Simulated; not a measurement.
System: CeC$_{2}$.

Input

```
crystal:
  lattice:
    - [-1.9375, 1.9375, 3.2385]
    - [1.9375, -1.9375, 3.2385]
    - [1.9375, 1.9375, -3.2385]
  atoms:
    - { symbol: Ce, position: [0.0, 0.0, 0.0], spin: 1.0 }
    - { symbol: C, position: [0.5989, 0.5989, 0.0] }
    - { symbol: C, position: [0.4011, 0.4011, 0.0] }
hamiltonian:
  xc: pbesol
  pseudopotentials: { kind: paw }
magnetization:
  spin_polarized: true
kpoints:
  mp_grid: { grid: [8, 8, 8] }
scf:
  occupations: { method: fermi_dirac, width: 0.05 }
output:
  forces: true
  stress: true
  eigenvalues: true
  write_density: true
  write_potential: true
  elf: true
  volumetric_format: npy
```

Run with:

```sh
dft run input.yaml --threads 2 --pin off --max-ram 5632MiB --backend cpu --events-out ev --progress --plain --runs-dir out
```

Below, planes, directions and counts refer to the conventional cell (a = 3.88 Å, b = 3.88 Å, c = 6.48 Å, α = 90.00°, β = 90.00°, γ = 90.00°).

Space group I4/mmm; computed pressure about −8 GPa in this cell; the SCF solution may not be the lowest one; no Hubbard U on the f states and no spin–orbit coupling; spin-polarised.

Level of theory: Kohn-Sham DFT of a periodic cell, PBEsol, built-in PAW.

Predict the valence pseudo-density, electron localisation function and spin density between the atoms.

Answer. C–C (1.28 Å): ρ at the midpoint is about 2.6 e/Å³; the ELF peaks at about 0.90 between the atoms.
Ce–C (2.60 Å): ρ at the midpoint is about 0.36 e/Å³; the ELF peaks at about 0.90 in the valence shell of C, 0.7 Å from its nucleus, and drops to about 0.25 between the two atoms: no shared electron pair shows on this line.
The largest spin moments sit on Ce: +0.5 μB (×2) in one cell of 6 atoms: parallel main moments, as the calculation's own cell holds one site of this kind. The cell of the calculation (3 atoms) carries 0.6 μB of net spin moment.

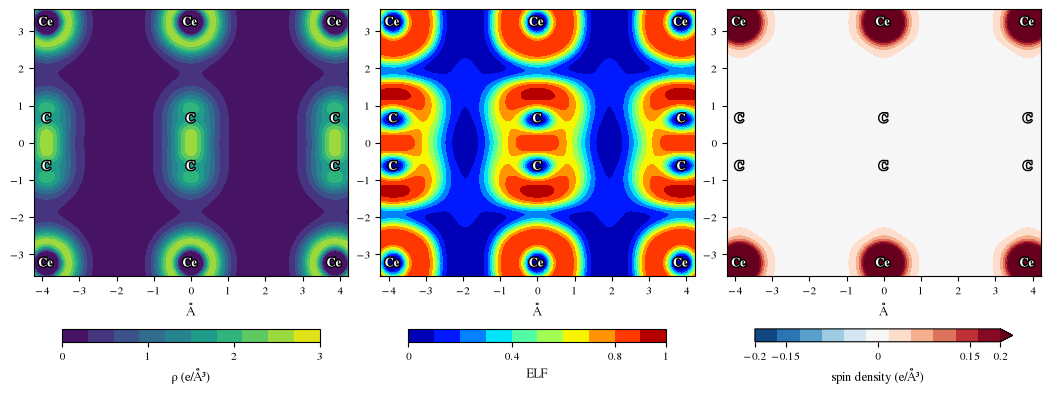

Computed valence pseudo-density, electron localisation function and spin density on the (100) plane of the conventional cell, in this order. 

Time and hardware: the PBEsol single point behind this (3 atoms in its input) needed 4 s (wall time) on 2 threads of Intel Xeon 6975P-C (Granite Rapids), with a peak memory of 0.51 GiB. The host was shared, and the program was a development build.
